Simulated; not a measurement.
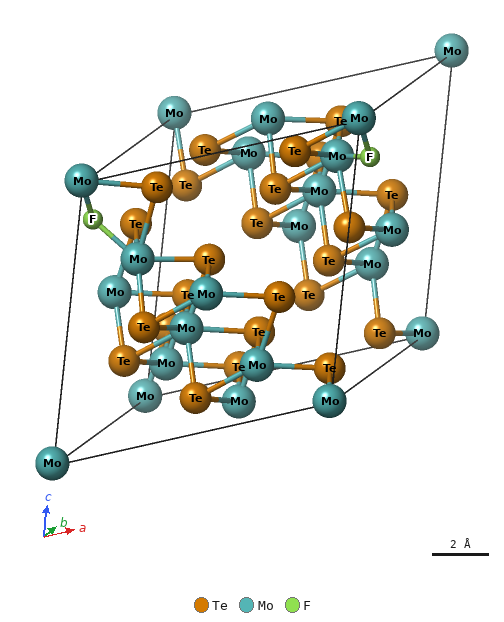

Figure 1. The input geometry (ball-and-stick view of the cell of the calculation, seen slightly off an axis). An atom can appear more than once, as a periodic image.

Run report: Mo$_{12}$Te$_{24}$F (charge +1), single-point calculation (part 1 of 2)

- system: Mo$_{12}$Te$_{24}$F (defect cell, 37 atoms in the cell, total charge +1)
- method: DFT, PBE, dispersion d3bj, plane waves, PAW, spin-polarised

The structure derives from a Materials Project entry. Figures and captions count atoms from 1; the log counts them from 0 in places.

What the program printed
```
Engine: dft, aarch64-unknown-linux-gnu
Pseudopotentials: kind: paw
Pseudopotential: Te, paw, valence charge 16, recommended cutoff 420 eV (normal), Te.paw
Pseudopotential: Mo, paw, valence charge 14, recommended cutoff 420 eV (normal), Mo.paw
Pseudopotential: F, paw, valence charge 7, recommended cutoff 420 eV (normal), F.paw
Functional definition: PBE
  parameter kappa = 0.804
  parameter beta = 0.06672455060314922
  exchange = pbe_x(kappa = kappa, mu = beta*pi^2/3)
  correlation = pbe_c(beta = beta)
Crystal: 37 atoms, lattice volume = 967.987 Å³
Basis set: ecut = 420 eV, 18919 PW (Γ), exchange–correlation on 144×144×144 points (8 copies of the dense FFT grid, shifted against one another)
Bands: 336, of which v1, the nominal top of the filled ones, is band 279 counted from 1 (278 counted from 0)
Symmetry: 1 space group operations
Space group: P1 (ITA 1), of the structure as read, at distance tolerance 9.9e-5 Å
Magnetic group: BNS 1.1 (UNI 1), of the structure as read, at distance tolerance 9.9e-5 Å
k-points: 4 of 8 (time reversal used)
Non-local potential: Te, projectors of the file, l = 0: 2, l = 1: 2, l = 2: 2, l = 3: 2
Non-local potential: Mo, projectors of the file, l = 0: 3, l = 1: 2, l = 2: 2, l = 3: 1
Non-local potential: F, projectors of the file, l = 0: 2, l = 1: 2, l = 2: 1
PAW form: soft (Blöchl's): semilocal exchange-correlation on the pseudo side does not see the compensation charge
PAW one-centre angular grid: Te, 590 points (default); XC on 64 Gauss nodes
PAW one-centre angular grid: Mo, 590 points (default); XC on 64 Gauss nodes
PAW one-centre angular grid: F, 110 points (default); XC on 64 Gauss nodes
Initial density: superposition of atomic densities (chi_scale 0.1, normalization cell, long waves kept (reshape's long-wave potential 0.75 eV rms))
Starting moments: Σ|m| = 1.001 μB on 7 of 37 sites
Initial wavefunctions: pseudopotential atomic-orbital guess
Functional: x = pbe(κ = 0.804, μ = 0.2195149727645171), c = pbe(β = 0.06672455060314922)
SCF iter   1: F=—  HF=-227845.745506 eV  |F-HF|=—  |Δ(HF+E_count)|=         —  Δρ=5.45e-2 (↑5.42e-2 ↓5.45e-2)  dr2=2.80e2  dr2_m=3.14e-2  M=0.909 μB ∫|m|=0.934 μB  β_m=0.30  ethr=3.10e-3  ⟨swp⟩=6.0  Hψ=9813  notcnv=0  defer=23
Mixer restart at iter 1: flushing history
preconditioner: auto → Kerker (q_TF=auto, 2.489 Å⁻¹)  [metal: Δε(μ)=0.007 eV  Ē_g=7.532 eV  σ=0.010 eV  W_gap=0.34  n_scr=246 (ndim 8)  ℏωp=17.8 eV  f_vac=0.082  D(μ)=74.62/eV (n_scr^D=854)]
spin=Collinear: Kerker preconditioning applied to the charge; magnetization (m = ρ↑ − ρ↓) channel mixes plain (no charge-response kernel on spin).
SCF iter   2: F=—  HF=-227847.346826 eV  |F-HF|=—  |Δ(HF+E_count)|=    1.60e0  Δρ=2.43e-2 (↑1.98e-2 ↓2.43e-2)  dr2=1.03e2  dr2_m=4.08e-1  M=1.473 μB ∫|m|=1.485 μB  β_m=0.39  ethr=3.10e-3  ⟨swp⟩=4.0  Hψ=5231  notcnv=0  defer=372
preconditioner: auto → Resta (q_TF=auto, 2.489 Å⁻¹)  ε∞=6.8  [insulator: Δε(μ)=0.015 eV  Ē_g=7.328 eV  σ=0.010 eV  W_gap=0.57  n_scr=246 (ndim 8)  ℏωp=17.7 eV  f_vac=0.082  D(μ)=43.55/eV (n_scr^D=378)  ε∞_Penn≈6.8]
spin=Collinear: Resta preconditioning applied to the charge; magnetization (m = ρ↑ − ρ↓) channel mixes plain (no charge-response kernel on spin).
SCF iter   3: F=—  HF=-227834.339252 eV  |F-HF|=—  |Δ(HF+E_count)|=    1.30e1  Δρ=1.57e-2 (↑1.16e-2 ↓1.57e-2)  dr2=1.18e1  dr2_m=2.75e-1  M=0.000 μB ∫|m|=0.192 μB  β_m=0.49  ethr=3.10e-3  ⟨swp⟩=5.0  Hψ=4222  notcnv=0  defer=372
SCF iter   4: F=—  HF=-227835.078787 eV  |F-HF|=—  |Δ(HF+E_count)|=   7.40e-1  Δρ=6.37e-3 (↑5.14e-3 ↓6.37e-3)  dr2=3.15e0  dr2_m=3.44e-2  M=0.000 μB ∫|m|=0.091 μB  β_m=0.54  ethr=2.12e-3  ⟨swp⟩=3.0  Hψ=4028  notcnv=0  defer=420
SCF iter   5: F=—  HF=-227835.702360 eV  |F-HF|=—  |Δ(HF+E_count)|=   6.24e-1  Δρ=3.95e-3 (↑3.83e-3 ↓3.95e-3)  dr2=1.14e0  dr2_m=1.73e-3  M=0.000 μB ∫|m|=0.042 μB  β_m=0.54  ethr=5.64e-4  ⟨swp⟩=4.9  Hψ=4013  notcnv=0  defer=422
SCF iter   6: F=—  HF=-227835.828935 eV  |F-HF|=—  |Δ(HF+E_count)|=   1.27e-1  Δρ=1.84e-3 (↑1.80e-3 ↓1.84e-3)  dr2=3.16e-1  dr2_m=4.44e-4  M=0.000 μB ∫|m|=0.025 μB  β_m=0.56  ethr=2.04e-4  ⟨swp⟩=4.4  Hψ=3448  notcnv=0  defer=424
SCF iter   7: F=—  HF=-227835.845152 eV  |F-HF|=—  |Δ(HF+E_count)|=   1.62e-2  Δρ=1.49e-3 (↑1.47e-3 ↓1.49e-3)  dr2=2.48e-1  dr2_m=6.41e-5  M=0.000 μB ∫|m|=0.014 μB  β_m=0.50  ethr=5.66e-5  ⟨swp⟩=3.8  Hψ=3069  notcnv=0  defer=424
SCF iter   8: F=—  HF=-227835.837838 eV  |F-HF|=—  |Δ(HF+E_count)|=   7.31e-3  Δρ=4.99e-4 (↑4.34e-4 ↓4.99e-4)  dr2=1.85e-2  dr2_m=1.07e-4  M=0.000 μB ∫|m|=0.012 μB  β_m=0.63  ethr=4.45e-5  ⟨swp⟩=2.0  Hψ=3064  notcnv=0  defer=424
SCF iter   9: F=—  HF=-227835.845882 eV  |F-HF|=—  |Δ(HF+E_count)|=   8.04e-3  Δρ=2.31e-4 (↑1.93e-4 ↓2.31e-4)  dr2=3.71e-3  dr2_m=6.91e-5  M=0.000 μB ∫|m|=0.006 μB  β_m=0.82  ethr=3.32e-6  ⟨swp⟩=3.6  Hψ=3429  notcnv=0  defer=424
SCF iter  10: F=—  HF=-227835.849685 eV  |F-HF|=—  |Δ(HF+E_count)|=   3.80e-3  Δρ=1.86e-4 (↑1.81e-4 ↓1.86e-4)  dr2=4.19e-3  dr2_m=2.15e-6  M=0.000 μB ∫|m|=0.001 μB  β_m=0.69  ethr=6.65e-7  ⟨swp⟩=2.0  Hψ=3600  notcnv=0  defer=424
SCF iter  11: F=—  HF=-227835.849732 eV  |F-HF|=—  |Δ(HF+E_count)|=   4.67e-5  Δρ=9.20e-5 (↑8.89e-5 ↓9.20e-5)  dr2=9.31e-4  dr2_m=5.95e-7  M=0.000 μB ∫|m|=0.001 μB  β_m=0.68  ethr=6.65e-7  ⟨swp⟩=2.0  Hψ=2934  notcnv=0  defer=424
SCF iter  12: F=—  HF=-227835.849903 eV  |F-HF|=—  |Δ(HF+E_count)|=   1.71e-4  Δρ=4.18e-5 (↑4.18e-5 ↓3.97e-5)  dr2=8.46e-5  dr2_m=2.42e-8  M=0.000 μB ∫|m|=0.001 μB  β_m=0.63  ethr=1.67e-7  ⟨swp⟩=2.0  Hψ=3728  notcnv=0  defer=424
SCF iter  13: F=—  HF=-227835.849949 eV  |F-HF|=—  |Δ(HF+E_count)|=   4.59e-5  Δρ=2.08e-5 (↑2.08e-5 ↓2.08e-5)  dr2=3.46e-5  dr2_m=8.54e-9  M=0.000 μB ∫|m|=0.000 μB  β_m=0.63  ethr=1.52e-8  ⟨swp⟩=2.0  Hψ=3576  notcnv=0  defer=424
SCF iter  14: F=—  HF=-227835.849965 eV  |F-HF|=—  |Δ(HF+E_count)|=   1.63e-5  Δρ=1.69e-5 (↑1.69e-5 ↓1.66e-5)  dr2=2.80e-5  dr2_m=1.36e-8  M=0.000 μB ∫|m|=0.000 μB  β_m=0.53  ethr=6.21e-9  ⟨swp⟩=2.0  Hψ=3359  notcnv=0  defer=424
SCF iter  15: F=—  HF=-227835.849967 eV  |F-HF|=—  |Δ(HF+E_count)|=   2.18e-6  Δρ=6.53e-6 (↑6.30e-6 ↓6.53e-6)  dr2=3.85e-6  dr2_m=4.10e-9  M=0.000 μB ∫|m|=0.000 μB  β_m=0.66  ethr=5.02e-9  ⟨swp⟩=2.0  Hψ=2912  notcnv=0  defer=424
SCF iter  16: F=—  HF=-227835.849969 eV  |F-HF|=—  |Δ(HF+E_count)|=   1.92e-6  Δρ=6.02e-6 (↑6.02e-6 ↓5.92e-6)  dr2=3.81e-6  dr2_m=3.88e-10  M=0.000 μB ∫|m|=0.000 μB  β_m=0.54  ethr=6.89e-10  ⟨swp⟩=2.0  Hψ=3476  notcnv=0  defer=424
SCF iter  17: F=—  HF=-227835.849969 eV  |F-HF|=—  |Δ(HF+E_count)|=   2.01e-8  Δρ=1.67e-6 (↑1.62e-6 ↓1.67e-6)  dr2=2.40e-7  dr2_m=1.27e-10  M=0.000 μB ∫|m|=0.000 μB  β_m=0.57  ethr=6.82e-10  ⟨swp⟩=2.0  Hψ=3376  notcnv=0  defer=424
SCF iter  18: F=—  HF=-227835.849969 eV  |F-HF|=—  |Δ(HF+E_count)|=   1.43e-7  Δρ=1.43e-6 (↑1.39e-6 ↓1.43e-6)  dr2=1.93e-7  dr2_m=4.30e-11  M=0.000 μB ∫|m|=0.000 μB  β_m=0.49  ethr=4.31e-11  ⟨swp⟩=2.0  Hψ=3780  notcnv=0  defer=424
SCF iter  19: F=—  HF=-227835.849969 eV  |F-HF|=—  |Δ(HF+E_count)|=   3.06e-8  Δρ=6.57e-7 (↑6.43e-7 ↓6.57e-7)  dr2=4.08e-8  dr2_m=2.88e-11  M=0.000 μB ∫|m|=0.000 μB  β_m=0.58  ethr=3.45e-11  ⟨swp⟩=2.0  Hψ=2844  notcnv=0  defer=424
SCF iter  20: F=-227835.849969 eV  HF=-227835.849969 eV  |F-HF|=4.05e-8  |Δ(HF+E_count)|=   2.73e-8  Δρ=6.49e-7 (↑6.42e-7 ↓6.49e-7)  dr2=5.07e-8  dr2_m=5.75e-12  M=0.000 μB ∫|m|=0.000 μB  ethr=7.32e-12  ⟨swp⟩=11.9  Hψ=13259  notcnv=0
SCF 1 converged in 20 iterations: F = -227835.849969 eV  dr2 = 5.07e-8
  greatest PAW one-centre occupation: 0.998 electrons in one spin orbital (limit 2), on the Mo atom at site 25 (counted from 0), in its partial waves of l = 0
```

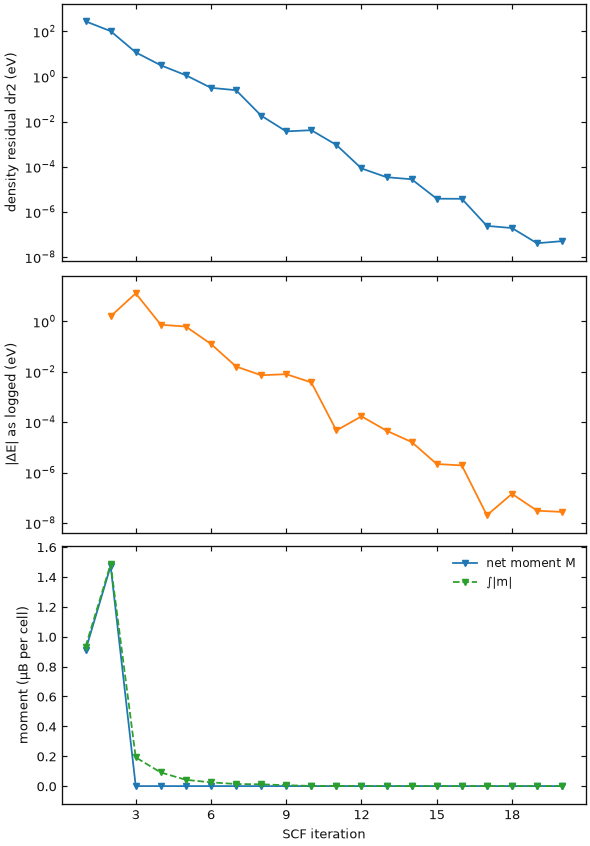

Figure 2. Convergence of the self-consistent field: density residual dr2, size of the energy change and magnetic moment against the SCF iteration. The residual falls almost steadily, with no more than small rises. The net moment goes from 0.9 to 0.0 μB per cell, with excursions between 0.0 and 1.5 on the way, and ∫|m| falls to zero.

```
WARN: the starting moments were not kept: the SCF closed with an absolute magnetisation of 1.0e-5 μB, where they sum to 1.001 μB in size (7 sites). That is at most 0.1 of that sum. Measured as dr2_m measures the in/out step, that magnetisation stands 2.2e-12 eV from none, at or under the dr2_threshold of 1.0e-7 eV: it is no larger than a step whose dr2_m would equal this threshold. The system may hold no moment; this SCF shows only that its start led to no more than that. To try another start: raise the starting moments (crystal.atoms[].spin, magnetization.per_species, magnetization.initial_magnetization, or on a non-collinear deck that types none of these the spinor_matrix: blocks that start its atoms; where the total moment is fixed, keep their sum and leave initial_magnetization as it is; typed ones take the place of any that the run laid by itself, positive ones on a crystal's lanthanoids without a Hubbard term where scf.initial_density.shell_occupations: [] is typed) or, if the notice of its spin-set hold's release reads "site moments contracting" or "site moments show no strong build", lengthen the hold (scf.mixing.spin_hold: { on: { confirm: 4 } }). Each may lead to a state that holds a moment. A second SCF, from the converged charge density, with the starting moments and any scf.initial_density.shell_occupations laid on it anew, would have followed, and was not run: the deck does not ask for one (magnetization.retry_lost_moments is false, the default). To let it run, set magnetization.retry_lost_moments: true and run the deck again, where that key's refused combinations let it; where memory then withholds it, that run's warning says so.
SCF converged after 20 iterations
Magnetization: 0.0000 μB (279.0000 up, 279.0000 down)
Absolute magnetization: 0.0000 μB (∫|ρ↑−ρ↓|, with the PAW one-centre terms)
Spin contamination: 0.0000 ħ² per cell (⟨S²⟩ above its minimum at these occupations)
Per-site moments (μB) at R_I (Å): [(1.6777191205137202e-8, 1.1018556769660415), (6.164828776433805e-8, 1.1163298789652663), (6.321802348359116e-8, 1.1163999449447044), (5.8876267881816295e-8, 1.1164834648800888), (-7.056626794800953e-8, 1.1160767930655222), (6.194644431068654e-8, 1.1165786860174631), (-6.650423920262793e-8, 1.1161926767985253), (6.119916185308181e-8, 1.1162741554831117), (6.052284525192674e-8, 1.116378116346267), (-5.734888874142401e-8, 1.1160361920867332), (1.522728522903678e-8, 1.1019951267431), (1.5749780434586365e-8, 1.1019542130604332), (1.3961680876758153e-8, 1.101618496188135), (-5.056972370462741e-8, 1.1162222883690316), (5.87974610784611e-8, 1.1162600899349164), (5.857557544739749e-8, 1.116399349622112), (6.027664855188524e-8, 1.1164662291582361), (5.915906124182678e-8, 1.116314475201813), (6.266568236514665e-8, 1.11642552710925), (-5.801690159146894e-8, 1.1164262419988773), (-6.364195893033912e-8, 1.116343591052949), (6.414442197517124e-8, 1.1162570848918445), (1.5186235533146472e-8, 1.1013012478688937), (1.5736480566550226e-8, 1.1014712404805194), (-4.489410475483967e-7, 1.1197670206717805), (-1.1928627548061456e-7, 1.1160361920867332), (1.1000151350209985e-7, 1.1160767930655222), (-5.680838818106257e-7, 1.1199004528412304), (-4.295611607775905e-7, 1.119928897307832), (-5.204616715098033e-7, 1.1197270991162405), (-6.404283811757505e-7, 1.1199385034138374), (5.974780068219203e-7, 0.8981117643960134), (5.845826107333197e-7, 0.8978761053430581), (1.9045600635494938e-8, 1.1161926767985253), (5.629990199731189e-7, 0.8982313467518549), (-3.755148331962963e-7, 1.11974445933466), (2.468660559725455e-7, 0.8978761053430581)]
Free energy (F): -227835.849969 eV
Harris-Foulkes:  -227835.849969 eV  (|F-HF|=4.05e-8)
Internal energy: -227835.849969 eV  (E = F + TS)
E sigma→0 (E₀):  -227835.849969 eV
Fermi energy:    11.503017 eV
--- Per-component energies (eV) ---
  E_band       = -7495.003447
  E_kinetic    = 9853.231959
  E_local      = -54446.288351  (includes V_loc(G=0)·N_el)
  E_nonlocal   = -5645.264989
  E_hartree    = 29510.586597
  E_xc         = -5266.248535
  E_vxc        = -5352.853351  (∫ρ·V_xc dr)
  E_paw        = -150521.518833  (= ΣΔE_a)
  E_vpaw       = -10924.998895  (= ΣTr[D̂ρ^β])
  E_aug_tail   = -0.001999  (compensation charges beyond the density's cutoff)
  E_ewald      = -51302.173459
  E_disp       = -18.172360  (pairwise vdW)
  E_smearing   = -0.000000  (= −TS)
  E_closure    = 0.000000  (closes the sum)
  E_deformation_potential = 17.013221  (in the stress; not in F)
  Σ components = -227835.849969   (vs F -227835.849969, Δ=0.00e0)
--- Forces (eV/Å), atoms counted from 1 ---
  atom   1  Te     0.01043208     0.00702100    -0.06285997
  atom   2  Te    -0.01408012     0.00510394    -0.02453055
  atom   3  Te    -0.00588500    -0.01728071    -0.02483714
  atom   4  Te    -0.01269438     0.01139227    -0.02759909
  atom   5  Te     0.00243831    -0.05862229    -0.07399244
  atom   6  Te     0.01463807     0.00541456    -0.02263573
  atom   7  Te    -0.05235582     0.02662821    -0.06951316
  atom   8  Te    -0.00042786    -0.01732679    -0.02732556
  atom   9  Te     0.01079010     0.00599581    -0.02409759
  atom  10  Te     0.04669177     0.02676760    -0.06314949
  atom  11  Te    -0.01401750     0.00676372    -0.06281904
  atom  12  Te    -0.00098906    -0.01488092    -0.06518295
  atom  13  Te    -0.00164407    -0.01890924     0.06144161
  atom  14  Te     0.04060724     0.02569698     0.06207978
  atom  15  Te    -0.01869889     0.00596336     0.03077816
  atom  16  Te     0.01329511     0.00870001     0.02873997
  atom  17  Te    -0.01588643     0.00995092     0.03125468
  atom  18  Te    -0.00052847    -0.01969925     0.03224764
  atom  19  Te     0.01634765     0.00714219     0.02834459
  atom  20  Te    -0.04113570     0.02432177     0.06274169
  atom  21  Te     0.00027125    -0.04606108     0.06184779
  atom  22  Te    -0.00413078    -0.01923600     0.03139299
  atom  23  Te     0.01053043     0.00582209     0.06404394
  atom  24  Te    -0.01198759     0.00571590     0.06142904
  atom  25  Mo     0.04522192    -0.13126928     0.00526054
  atom  26  Mo     0.09524194     0.06010516     0.00404777
  atom  27  Mo     0.00458455    -0.10941933     0.00241741
  atom  28  Mo    -0.03166884    -0.12359712    -0.00227083
  atom  29  Mo     0.08431104     0.10570057     0.00430952
  atom  30  Mo     0.13587762     0.02722820    -0.00327753
  atom  31  Mo    -0.12768146     0.02991465     0.00501589
  atom  32  Mo    -0.00482757    -0.39186840     0.00035697
  atom  33  Mo    -0.33526930     0.19918798    -0.00371541
  atom  34  Mo    -0.09212361     0.05343382     0.00333680
  atom  35  Mo     0.34635329     0.19773323    -0.00093556
  atom  36  Mo    -0.09242496     0.10292463    -0.00375462
  atom  37  F      0.00081762     0.00353145    -0.01857489
  max |Σ_I F_I| component: 1.52e-5 eV/Å
--- Band table (eV; the first three rows and the last of 8) ---
```

The run behind this (37 atoms in its input) took 4.7 min on 4 threads of Arm Neoverse V2, with a peak memory of 6.1 GiB. Command: `dft run input.yaml --threads 4 --pin off --max-ram 10240MiB --backend cpu --events-out ev --progress --plain --runs-dir out`. The host was shared, so the time is rough. The program was a development build.
